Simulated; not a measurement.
Cell and atoms:

```
CELL_PARAMETERS angstrom
3.28776 0.00000 0.00000
-1.64388 2.84729 0.00000
0.00000 0.00000 5.49773
ATOMIC_POSITIONS crystal
Ta 0.66667 0.33333 0.30969
Ta 0.33333 0.66667 0.69031
Si 0.00000 0.00000 0.00000
```

### Characterise the structure given above.

The solid is Ta$_{2}$Si. The atoms follow space group P-3m1 (No. 164); the Bravais lattice is primitive hexagonal. In the cell are 2 Ta, 1 Si, which makes 1 formula unit. Around each Ta lie three Ta and three Si (2.83 Å to Ta, 2.55 Å to Si). Si sits among six Ta in a distorted octahedral arrangement at 2.55 Å. Not all metal-metal contacts are counted. The bonds build a three-dimensional framework.

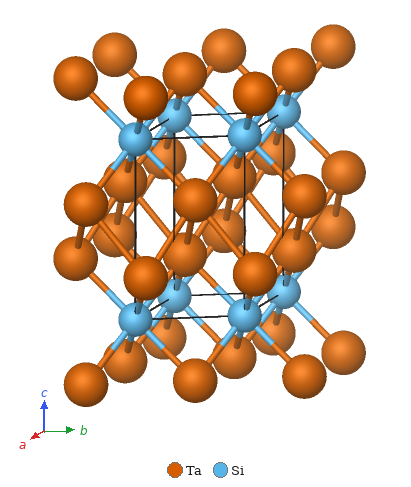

This ball-and-stick model is shown slightly off an axis. Atoms at the boundary of the conventional unit cell (the box) are drawn once for each face, edge or corner they touch. Outside the box, the atoms bonded to those within are drawn. Colours: tantalum orange, silicon blue.

The initial geometry was a measured structure from the Crystallography Open Database, with elements exchanged, so it need not be a known form of the compound. Relaxation method: unnamed code, DFT PBEsol, scalar-relativistic, plane waves, PAW.

Timing: the PBEsol cell relaxation behind this (9 atoms in its input) took 21 s of wall time on 2 threads of Intel Xeon 6975P-C (Granite Rapids), with a peak memory of 0.65 GiB. Command: `dft run input.yaml --threads 2 --pin off --max-ram 5120MiB --backend cpu --events-out ev --progress --plain --runs-dir out`. The host was shared, so the time is rough. The program was a development build.
